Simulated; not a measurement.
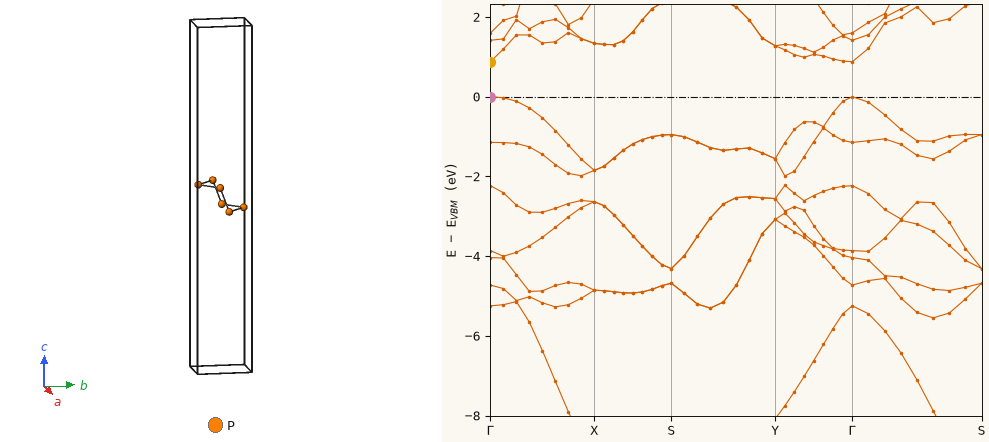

Describe the figure.

Band structure of P (slab), 4 atoms in the cell, biaxial strain +0.070, atoms relaxed, beside the structure. Method: DFT PBE+D3(BJ), scalar-relativistic, plane waves, PAW, no spin polarisation, 10×8×1 k mesh, 420 eV cutoff, Gaussian smearing of 0.02 eV. Energies are counted from the top of the valence band.

A semiconductor. The gap along this path is 0.88 eV and direct: both edges lie at Γ. The top valence level at Γ is a single band, not degenerate (spin aside). The direct gaps are 0.88 eV at Γ, 3.19 eV at X and 2.83 eV at Y.

The PBE+D3(BJ) relaxation behind this (4 atoms in its input) needed 73 s (wall time) on one thread of Intel Xeon at 2.7 GHz, with a peak memory of 0.67 GiB. The host was shared, so the time is rough. The program was a development build.
